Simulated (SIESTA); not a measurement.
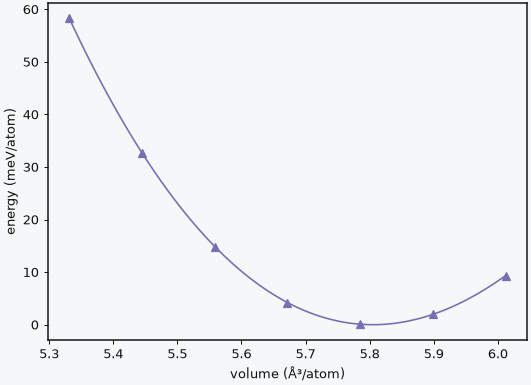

The picture above shows the energy against volume.

How it was computed, with SIESTA 5.4.2: DFT in numerical atomic orbitals with pseudopotentials, no spin polarisation; energies at scaled volumes of the given cell, shape and fractions fixed, counted from the fit's minimum, third-order Birch-Murnaghan fit. Level: PBE.

Question: For which of these solids was it computed?
A. Ca, Fm-3m (No. 225)
B. Ti, P6_3/mmc (No. 194)
C. C, Fd-3m (No. 227)

Answer: C, C: energy from 0.09 meV/atom to 58.27 meV/atom, V0 5.805 Å³/atom, B0 427 GPa. The others give: Ca, energy from 0.12 meV/atom to 16.22 meV/atom, V0 42.45 Å³/atom, B0 17.2 GPa; Ti, energy from 0.46 meV/atom to 29.04 meV/atom, V0 17.44 Å³/atom, B0 114 GPa.

For C, limits of the calculation: mulliken charges mean little with such far-reaching orbitals.

For Ca, limits of the calculation: mulliken charges mean little with such far-reaching orbitals.

For Ti, limits of the calculation: mulliken charges mean little with such far-reaching orbitals; the atomic fractions, and in a volume scan the shape, are frozen while scaling, which makes layered, chain and framework solids too stiff.

Run times: 3 timed runs behind this (PBE equation of state) needed 6 to 18 min of wall time each, on one thread of various Arm Neoverse and Intel Xeon processors. The hosts were shared with other jobs, which can slow a run.
